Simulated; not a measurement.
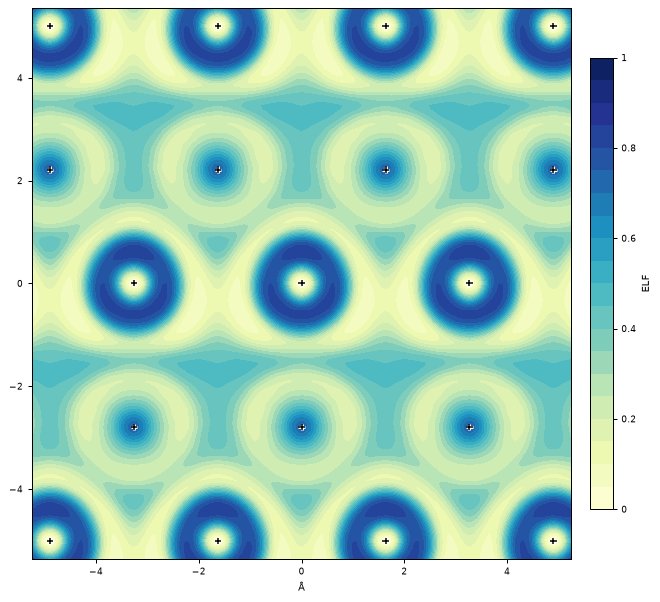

The ELF on a plane through atoms (crosses mark nuclei in the plane).

Method: DFT r2SCAN, scalar-relativistic, plane waves, PAW.

Candidates:
A. BaS2, a = 9.35 Å, b = 4.78 Å, c = 9.07 Å, α = 90.00°, β = 118.28°, γ = 90.00°. Space group C2/c.
B. Cu, a = 2.48 Å, b = 2.48 Å, c = 4.19 Å, α = 90.00°, β = 90.00°, γ = 120.00°. Space group P6₃/mmc; a structure from a database of computed crystals, not necessarily the ambient phase; changed on purpose from its base cell (biaxial strain in the a-b plane, c and atoms relaxed: -2.0 %); computed pressure about 5 GPa in this cell; computed without spin polarisation.
C. ZrNi, a = 3.27 Å, b = 10.02 Å, c = 4.04 Å, α = 90.00°, β = 90.00°, γ = 90.00°. Space group Cmcm; computed without spin polarisation.

Question: Which candidate gave the map?

Answer: Candidate C: ZrNi on the (001) plane of the conventional cell, which holds Zr and Ni. Zr–Ni (2.75 Å): the ELF is about 0.20 at the midpoint (no shared electron pair shows on this line). Zr–Ni (2.79 Å): the ELF is about 0.30 at the midpoint.

Wall times: r2SCAN single point (12 atoms), 2.4 min; r2SCAN cell relaxation (2 runs, 2 to 4 atoms), 2.8 to 14 min each. They ran on one thread of Arm Neoverse N1 or Arm Neoverse V1. This isn't a like-for-like benchmark. The hosts were shared with other jobs. The program was a development build.
